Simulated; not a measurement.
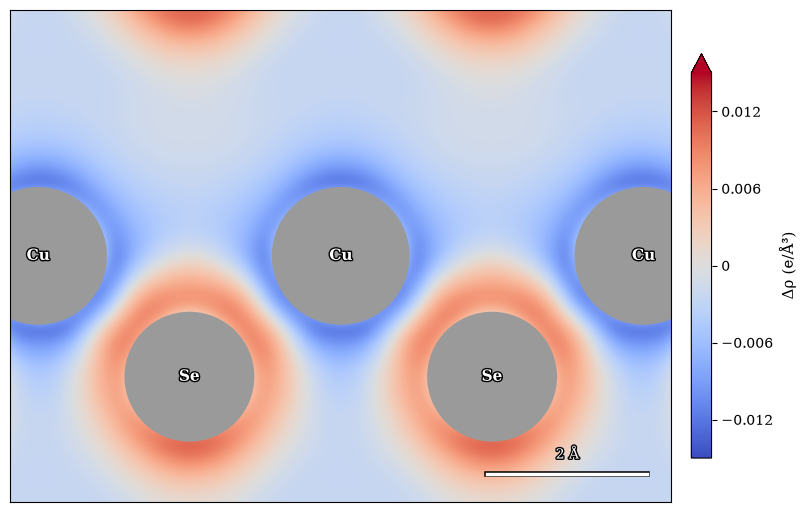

CuSe: difference of two self-consistent densities at the same geometry, ρ(r2SCAN) − ρ(PBEsol), on the (100) plane of the conventional cell. Grey discs cover the cores, where the PAW densities can't be compared. Cores are masked to 0.9 Å (Cu) and 0.8 Å (Se).

Space group P4/nmm. The cell comes from a database of computed structures, not from a measurement.

Both runs: unnamed code, scalar-relativistic, plane waves and PAW, same cutoff, k-points and PAW files (made with PBE).

```
Cu Se
1.0
     3.77458    0.00000    0.00000
     0.00000    3.77458    0.00000
     0.00000    0.00000    5.43834
Cu Se
2 2
Cartesian
  0.0000 0.0000 0.0000
  1.8873 1.8873 0.0000
  1.8873 0.0000 3.9319
  0.0000 1.8873 1.5064
```

**How does the change of level move the electrons?**

Against PBEsol, and outside the masked cores, the largest gain lies at the edge of the masked core of Se, and the largest loss lies at the edge of the masked core of Cu. Bader charges are Cu +0.35 and Se −0.35 e with PBEsol and Cu +0.43 and Se −0.43 e with r2SCAN. At this volume the pressure is −2 GPa with PBEsol and 0 GPa with r2SCAN.

Of two timed runs behind this (inputs of 4 atoms), the shorter needed 49 s of wall time and the longer 60 s, on one thread of Arm Neoverse V2. Launch command: `dft run input.yaml --threads 1 --pin off --max-ram 2560MiB --backend cpu --events-out ev --progress --plain --runs-dir out`. The hosts were shared, so the times are rough. The program was a development build.
